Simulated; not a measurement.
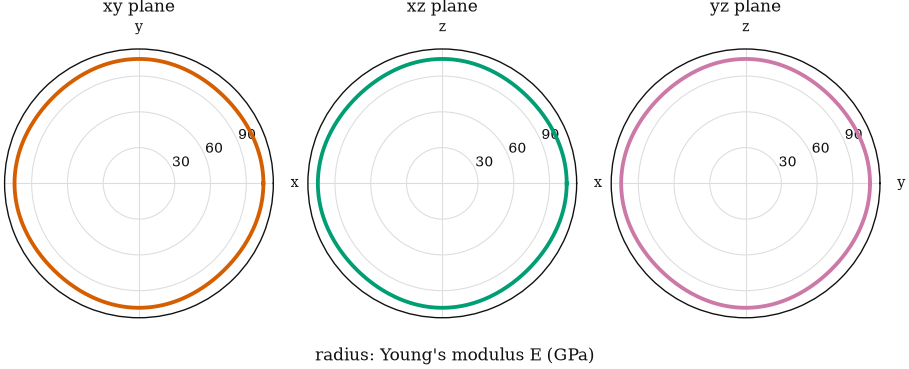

The picture above shows the Young's modulus as a function of direction in the xy, xz and yz planes for Mg₂Ge, space group Fm-3m (No. 225).

The given structure:
```yaml
crystal:
  lattice:
    - [0.00000, 3.18900, 3.18900]
    - [3.18900, 0.00000, 3.18900]
    - [3.18900, 3.18900, 0.00000]
  atoms:
    - { symbol: Ge, position: [0.00000, 0.00000, 0.00000] }
    - { symbol: Mg, position: [0.75000, 0.75000, 0.75000] }
    - { symbol: Mg, position: [0.25000, 0.25000, 0.25000] }
```

Method: plane-wave DFT, no spin polarisation; elastic constants in Voigt order on the axes of the given cell. Level: PBE.

- k mesh: 5×5×5
- occupations: Fermi–Dirac
- smearing width: 0.05 eV
- potentials: built-in PAW
- wave cutoff: 420 eV
- density cutoff: 1680 eV
- program settings: xc grid level 2, xc grid task forces

Question: Between which limits does E lie over all directions?

Answer: Over all directions E runs from 101 to 104 GPa, a ratio of 1.03, so the solid is nearly isotropic.

Question: What is E along the Cartesian axes and along their diagonal?

Answer: E is 104 GPa along x, y and z alike, and 101 GPa along the body diagonal x + y + z.

Run time: a run of the PBE elastic-constant calculation behind this (3 atoms in its input) needed 11 s (wall time) on one thread of Intel Xeon at 2.3 GHz, with a peak memory of 0.38 GiB. Launch command: `dft run input.yaml --threads 1 --pin off --max-ram 3584MiB --backend cpu --events-out ev --progress --plain --runs-dir out`. The host was shared, so the time is rough. The program was a development build.
